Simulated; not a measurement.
Consider this structure.

```
Ta N
1.0
     2.91710    0.00000    0.00000
    -1.45855    2.52628    0.00000
     0.00000    0.00000    5.91485
Ta N
2 2
Direct
  0.00000 0.00000 0.00000
  0.00000 0.00000 0.50000
  0.33333 0.66667 0.25000
  0.66667 0.33333 0.75000
```

Say what kind of structure these coordinates give.

Answer. The stoichiometry is TaN. The structure has P6_3/mmc (No. 194) symmetry and a primitive hexagonal lattice. Among the common structure types it is nickel arsenide (NiAs) type. Cell content 2 Ta, 2 N; Z = 2. The Ta atoms are each bonded to eight Ta and six N (2.92 to 2.96 Å to Ta, 2.24 Å to N). N is surrounded by six Ta in a trigonal prismatic arrangement at 2.24 Å. The bonds build a three-dimensional framework.

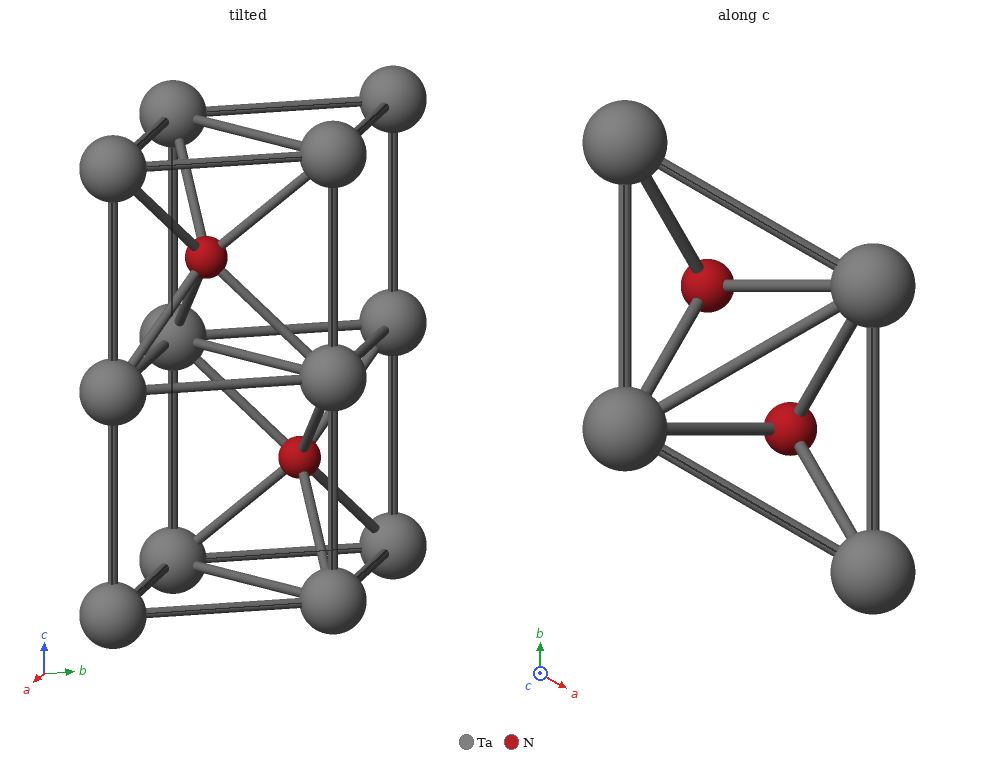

Crystal structure, ball-and-stick style, seen slightly off an axis and along the c axis. The parallelepiped is the conventional unit cell. Colours: tantalum grey, nitrogen red.

The model was built from a structure as deposited in the Crystallography Open Database. Earlier steps of the study may have refined or changed the cell and positions. It was the input of a calculation with the program.

A run of the PBE single point behind this (4 atoms in its input) needed 17 s (wall time) on one thread of Arm Neoverse V1, with a peak memory of 0.51 GiB. Launch command: `dft run input.yaml --threads 1 --pin off --max-ram 2560MiB --backend cpu --events-out ev --progress --plain --runs-dir out`. The host was shared, so the time is rough. The program was a development build.
